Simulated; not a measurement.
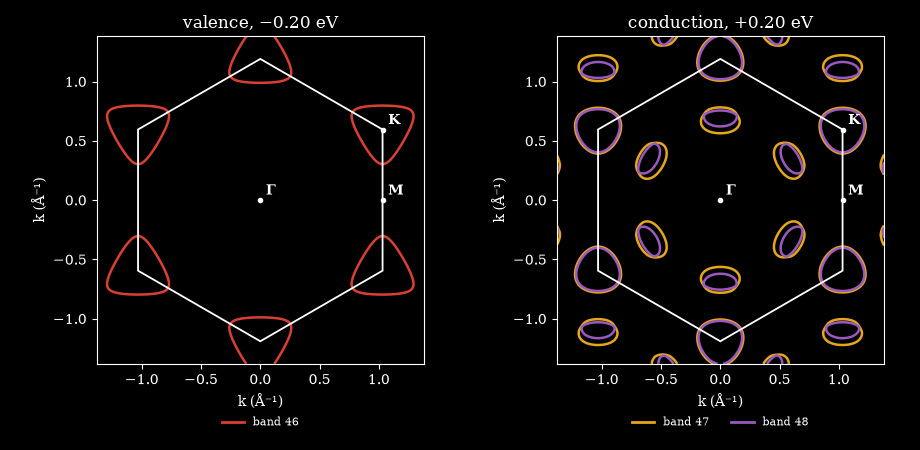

A single layer of Te$_{2}$Mo (space group of the slab cell P-6m2): constant-energy contours at both band edges (energies from each edge).

Theory: DFT PBE, spin-orbit coupling, plane waves, PAW; levels and slopes on a dense k mesh at the converged density. Non-magnetic. Mesh 42×42×1, interpolated with the band slopes. Cell and positions as given, without relaxation.

Masses come from a second pass at points close to the extrema; at the energies drawn a band may no longer be parabolic.

Is the gap direct or indirect, and how large does the calculation make it?

Answer. The gap is direct, 1.01 eV at this level of theory (semilocal functionals give gaps that are too small, and can reorder valleys that lie close).

Give the valleys and their effective masses.

Answer. Valence band (extrema up to 0.20 eV from the edge): two equivalent maxima at K, mass 0.61 mₑ in all directions. Band 46 forms the valence edge.
Conduction band (extrema up to 0.20 eV from the edge): two equivalent minima at K, mass 0.51 mₑ in all directions; six equivalent minima on the K–Γ line, 0.12 eV above the edge, principal masses 0.40 and 1.15 mₑ. Band 47 forms the conduction edge; band 48 begins 0.04 eV higher (at K). Another band lies within 0.06 eV there, so the masses may hold only close to the extrema.

The run (self-consistency and the dense mesh) took 22 min on 1 thread of Arm Neoverse N1, on a shared host, peak memory 1.6 GiB.
